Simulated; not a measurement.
```
Si Ge
1.0
     3.90445    0.00000    0.00000
    -1.95223    3.38135    0.00000
     0.00000    0.00000    6.45078
Si Ge
2 2
Direct
  0.66667 0.33333 0.87461
  0.33333 0.66667 0.37461
  0.66667 0.33333 0.48489
  0.33333 0.66667 0.00039
```

Space group P3m1; a structure from a database of computed crystals, not necessarily the ambient phase; changed on purpose from its base cell (atom 3 (Ge) moved -0.100 A along Cartesian [0 0 1]); not relaxed (largest force 1.2 eV/Å).

These are results of DFT PBEsol, scalar-relativistic, plane waves, PAW, not measurements.

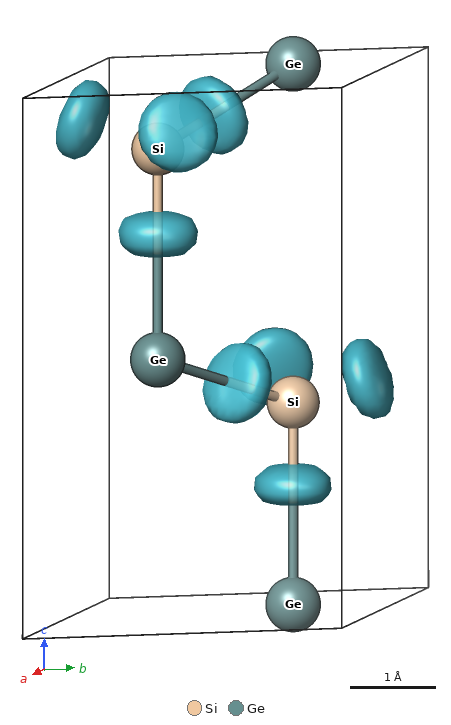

SiGe. Isosurface of the ELF at 0.85 (cyan), seen slightly off an axis. Core shells and regions of very low density are left out. Sticks mark near contacts.

In a PAW calculation such maps are meaningful between the atoms, not at the nuclei.

**Where are the electrons localised?**

The surface consists of eight regions between bonded Ge–Si atoms (shared pairs), counted in one cell of 4 atoms. Any copies at cell faces, edges or corners count once. Along the contacts the grid gives the following. Si–Ge (2.36 Å): the ELF peaks at about 0.90 between the atoms (localised, covalent bonding). Si–Ge (2.41 Å): the ELF peaks at about 0.90 between the atoms: localised, covalent bonding.

**Metal or insulator at this level of theory?**

It is gapped, with a Kohn–Sham gap of 0.35 eV at the computed k-points (the band edges may lie off the mesh, which would make the gap smaller).

The PBEsol single point behind this (4 atoms in its input) took 12 s (wall time) on 2 threads of Intel Xeon Platinum 8259CL (Skylake/Cascade Lake), with a peak memory of 0.5 GiB. Command: `dft run input.yaml --threads 2 --pin off --max-ram 5120MiB --backend cpu --events-out ev --progress --plain --runs-dir out`. The host was shared, and the program was a development build.
